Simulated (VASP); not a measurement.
## A series of single points on Ga$_{2}$AsP

System: Ga$_{2}$AsP (R3m, 4 atoms in the cell).
Method: Kohn-Sham DFT of a periodic cell, PBE, VASP PAW PBE potentials, recommended, no spin polarisation (VASP 6.6.1).

The 7 runs differ only in the geometry, by an even scaling of the cell at fixed fractional positions. The structure derives from a Materials Project entry.

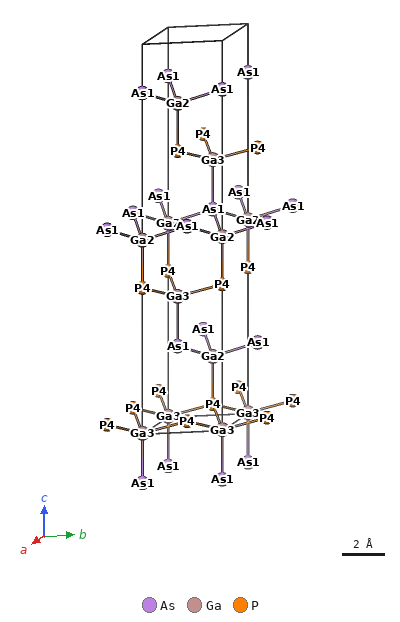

Figure 1. The structure of run 4 (ball-and-stick view of the cell 3 times as large as that of the calculation, set on its symmetry axes, seen slightly off an axis; bonded neighbours outside the cell are drawn too; atoms are numbered from 1 in the order of the input).

## INCAR of run 4
```
SYSTEM = Ga2AsP
ALGO = Normal
EDIFF = 1E-7
ENCUT = 520
GGA = PE
ISIF = 2
ISMEAR = -1
LASPH = .TRUE.
LCHARG = .FALSE.
LREAL = .FALSE.
LWAVE = .FALSE.
NBANDS = 26
NELM = 80
PREC = Accurate
SIGMA = 0.05
```

## KPOINTS of run 4
```
k-points
0
G
  8 8 8
  0 0 0
```

## POSCAR of run 4
```
Ga2AsP
1.0
    1.9651094380      1.1345564630      6.4172648725
   -1.9651094380      1.1345564630      6.4172648725
    0.0000000000     -2.2691129260      6.4172648725
As Ga P
1 2 1
Direct
    0.8750665300      0.8750665300      0.8750665300
    0.4975089600      0.4975089600      0.4975089600
    0.0024443000      0.0024443000      0.0024443000
    0.3749802200      0.3749802200      0.3749802200
```

Command:
```bash
cat potpaw_PBE.64/As/POTCAR potpaw_PBE.64/Ga_d/POTCAR potpaw_PBE.64/P/POTCAR > POTCAR
mpirun -np 1 vasp_std > vasp.out
```

Run 2 has the same physical settings and fractional positions; its lattice vectors (Å) are:
```
   1.938551    1.119223    6.330534
  -1.938551    1.119223    6.330534
   0.000000   -2.238445    6.330534
```

## Results, with one run withheld

| run | volume per atom (Å³) | free energy per atom, from the lowest run given (meV) | pressure (GPa) | gap on the mesh (eV) |
| --- | --- | --- | --- | --- |
| 1 | 20.174 | 50.72 | 8.46 | 1.31 |
| 2 | 20.603 | ? | ? | ? |
| 3 | 21.032 | 16.43 | 4.45 | 1.13 |
| 4 | 21.461 | 6.78 | 2.75 | 0.99 |
| 5 | 21.890 | 1.45 | 1.22 | 0.85 |
| 6 | 22.320 | 0.00 | −0.15 | 0.71 |
| 7 | 22.749 | 2.03 | −1.38 | 0.57 |

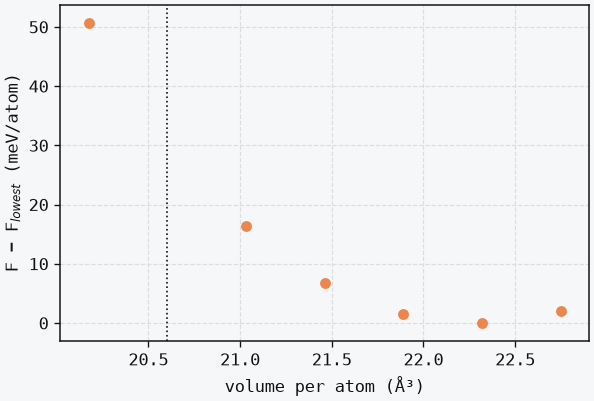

Figure 2. Free energy per atom of the runs given; the dotted line marks run 2.

Fit the runs given and predict run 2.

A cubic polynomial in V^(−2/3) (the Birch–Murnaghan form), fitted to the 6 runs given, misses them by under 0.01 meV per atom. With x = V^(−2/3) − 0.12903 Å⁻², it reads F = 4.9531 + 3668.5 x + 6.8068e+05 x² + 1.546e+06 x³ (meV per atom). At run 2 it gives 30.89 meV per atom, and the run itself gives 30.89. The slope of the fit gives a pressure −dF/dV of 6.37 GPa there, and the run prints 6.34 GPa. The fit has its minimum at 22.276 Å³ per atom, where V d²F/dV² gives 68.1 GPa. Cell shape and fractional positions are held, so this is the stiffness under even scaling; the relaxed bulk modulus wasn't computed. The gap on the mesh goes, without turning, from 1.31 eV in run 1 to 0.57 eV in run 7; run 2 has 1.24 eV. These are gaps of this functional on this mesh, which can miss the band edges; they aren't the measured gap.

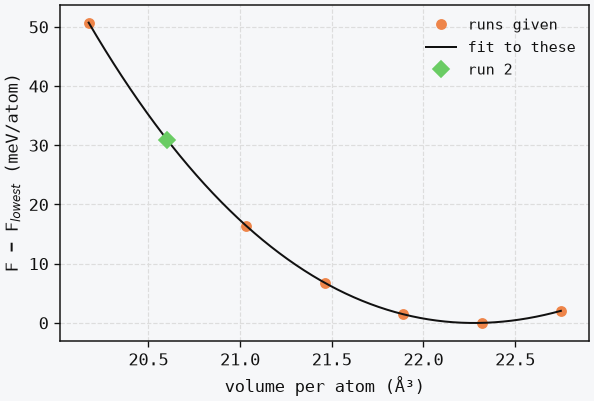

Figure 3. The fit and the withheld run.

## OSZICAR and lines of OUTCAR (run 2)
```
N       E                     dE             d eps       ncg     rms          rms(c)
DAV:   1     0.237633794327E+03    0.23763E+03   -0.17387E+04  3486   0.202E+03
DAV:   2     0.107132864362E+02   -0.22692E+03   -0.21855E+03  3596   0.430E+02
DAV:   3    -0.167912688563E+02   -0.27505E+02   -0.27155E+02  4264   0.122E+02
DAV:   4    -0.176589621059E+02   -0.86769E+00   -0.86505E+00  3920   0.223E+01
DAV:   5    -0.176807233377E+02   -0.21761E-01   -0.21743E-01  4396   0.332E+00    0.535E+00
DAV:   6    -0.172777916604E+02    0.40293E+00   -0.64279E-01  4742   0.127E+01    0.319E+00
DAV:   7    -0.172308644687E+02    0.46927E-01   -0.33963E-01  4140   0.342E+00    0.125E+00
DAV:   8    -0.172323688903E+02   -0.15044E-02   -0.60204E-02  4214   0.330E+00    0.194E-01
DAV:   9    -0.172320109633E+02    0.35793E-03   -0.88919E-03  4258   0.159E+00    0.844E-02
DAV:  10    -0.172321403296E+02   -0.12937E-03   -0.10337E-03  3940   0.281E-01    0.510E-02
DAV:  11    -0.172323066174E+02   -0.16629E-03   -0.29081E-04  4244   0.109E-01    0.199E-02
DAV:  12    -0.172323013783E+02    0.52391E-05   -0.27566E-05  4100   0.476E-02    0.121E-02
DAV:  13    -0.172323042536E+02   -0.28753E-05   -0.85338E-06  3766   0.160E-02    0.269E-03
DAV:  14    -0.172323045297E+02   -0.27610E-06   -0.90855E-07  4032   0.602E-03    0.183E-03
DAV:  15    -0.172323045716E+02   -0.41959E-07   -0.95315E-08  2498   0.223E-03
   1 F= -.17232305E+02 E0= -.17232305E+02  d E =-.820597E-07
[... from OUTCAR:]
  free energy    TOTEN  =       -17.23230457 eV
  energy without entropy =      -17.23230449  energy(sigma->0) =      -17.23230453
 E-fermi :   5.3650     XC(G=0):  -9.8820     alpha+bet :-10.6786
  free  energy   TOTEN  =       -17.2323045716 eV
  energy  without entropy=      -17.2323044896  energy(sigma->0) =      -17.23230453
```

Wall times with 4 atoms in the input: PBE equation of state (6 runs), 5.1 to 8.9 min each; PBE single point, 6 min. They ran on one MPI rank of Intel Xeon Platinum 8488C (Sapphire Rapids). This isn't a like-for-like benchmark. The hosts were shared with other jobs.
